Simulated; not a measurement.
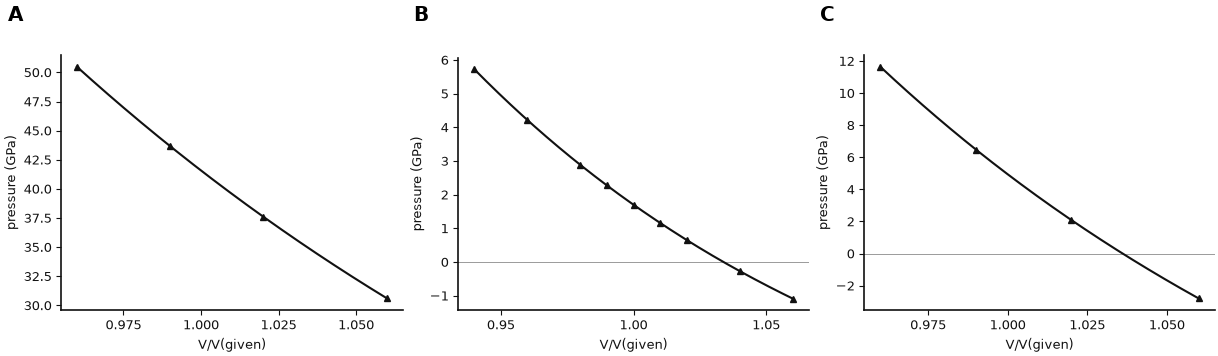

Each panel shows the pressure against V/V(given) for one of these solids: AgCl, Cmcm (No. 63), 20.4 Å³/atom; La₂O₃, P321 (No. 150), 16.4 Å³/atom; ZnO, P6_3mc (No. 186), 11.9 Å³/atom.

Method: periodic Kohn-Sham DFT of a crystal at fixed atoms, scaled to the stated factor times the given cell; pressure positive in compression, energy less spherical unpolarised free atoms. Level: PBE.

Which panel belongs to which solid?

A is La₂O₃ (pressure from 30.6 GPa to 50.5 GPa); B is AgCl (pressure from −1.085 GPa to 5.722 GPa); C is ZnO (pressure from −2.8 GPa to 11.6 GPa).

For AgCl, limits of the calculation: field gradient without spin-orbit coupling on heavy atoms; the atomic fractions, and in a volume scan the shape, are frozen while scaling, which makes layered, chain and framework solids too stiff.

For La₂O₃, limits of the calculation: field gradient without spin-orbit coupling on heavy atoms; no gap: field gradients move with the k mesh; no spin-orbit coupling on heavy atoms; the volumes run don't bracket the minimum of the energy, so any equilibrium value is extrapolated; the atomic fractions, and in a volume scan the shape, are frozen while scaling, which makes layered, chain and framework solids too stiff.

For ZnO, limits of the calculation: the atomic fractions, and in a volume scan the shape, are frozen while scaling, which makes layered, chain and framework solids too stiff.

Run times: 17 timed runs behind this (inputs of 4 to 5 atoms) took 3.1 to 45 s of wall time each (median 26 s), on 1 to 2 threads of various Intel Xeon processors. Launch command of the longest: `dft run input.yaml --threads 1 --pin off --max-ram 6144MiB --backend cpu --events-out ev --progress --plain --runs-dir out`. The hosts were shared, and the program was a development build.
